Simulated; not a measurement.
# Mg3Sb2: what the fields show

Input

```
crystal:
  lattice:
    - [4.5952434271, 0.0, 0.0]
    - [-2.2976217136, 3.9795975444, 0.0]
    - [0.0, 0.0, 7.2730419216]
  atoms:
    - { symbol: Mg, position: [0.3333333333, 0.6666666667, 0.6322157828] }
    - { symbol: Mg, position: [0.6666666667, 0.3333333333, 0.3677842172] }
    - { symbol: Mg, position: [0.0, 0.0, 0.0] }
    - { symbol: Sb, position: [0.3333333333, 0.6666666667, 0.2257195937] }
    - { symbol: Sb, position: [0.6666666667, 0.3333333333, 0.7742804063] }
basis:
  ecutwfc: 420
kpoints:
  mp_grid: { grid: [9, 9, 6] }
hamiltonian:
  xc: pbe
scf:
  occupations: { method: gaussian, width: 0.01 }
output:
  forces: true
  stress: true
  eigenvalues: true
  write_density: true
  write_potential: true
  elf: true
  volumetric_format: npy
relax:
  adjacent_minimum: "off"
  f_tol: 0.001
  max_steps: 60
  cell: { stress_tol: 0.01 }
```

Run with:

```sh
dft run input.yaml --threads 2 --pin off --max-ram 5120MiB --backend cpu --events-out ev --progress --plain --runs-dir out
```

Below, planes, directions and counts refer to the conventional cell (a = 4.60 Å, b = 4.60 Å, c = 7.27 Å, α = 90.00°, β = 90.00°, γ = 120.00°).

The fields are those of the relaxed geometry.

Space group P-3m1.

Computed with an electronic-structure code, DFT PBE, scalar-relativistic, plane waves, PAW.

In a PAW calculation such maps are meaningful between the atoms, not at the nuclei.

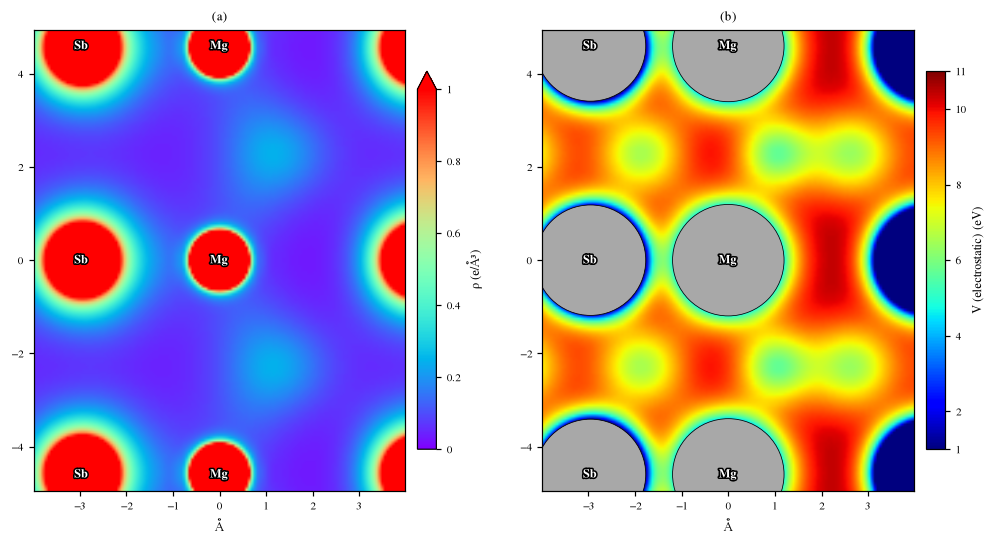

Figure 1. (a) valence pseudo-density; (b) electrostatic potential (local pseudopotential plus Hartree) felt by an electron on the (11̄0) plane of the conventional cell. Grey discs cover the atomic cores in the potential map.

### What do the fields say about this system?

The plane passes through Mg and Sb nuclei.
Mg–Sb (2.96 Å): the density is about 0.23 e/Å³ at the midpoint, with its minimum of 0.15 e/Å³ about 1.1 Å from Mg.
Between the atoms the lowest density in this plane is 0.03 e/Å³.
Outside the cores the potential energy rises away from the atoms and is highest about 2.1 Å from the nearest atoms; its zero is arbitrary.

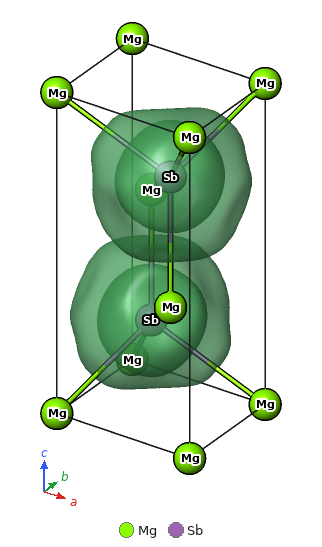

Figure 2. Isosurface of the ELF at 0.55 (green), seen slightly off an axis. Only the valence region is drawn (cores and ρ < 0.01 e/Å³ removed). Sticks mark near contacts.

### Describe the localisation domains.

The surface consists of two regions wrapped around Sb (the valence shell of each), counted in one cell of 5 atoms. Any copies at cell faces, edges or corners count once. Profiles from the grid: Mg–Sb (2.85 Å): the ELF peaks at about 0.75 in the valence shell of Sb, 1.5 Å from its nucleus, and is about 0.75 at the midpoint. Mg–Sb (2.96 Å): the ELF peaks at about 0.70 in the valence shell of Sb, 1.5 Å from its nucleus, and is about 0.70 at the midpoint.

Run time: a run of the PBE cell relaxation behind this (5 atoms in its input) took 38 s (wall time) on 2 threads of Arm Neoverse V1, with a peak memory of 0.53 GiB. The host was shared, so the time is rough. The program was a development build.
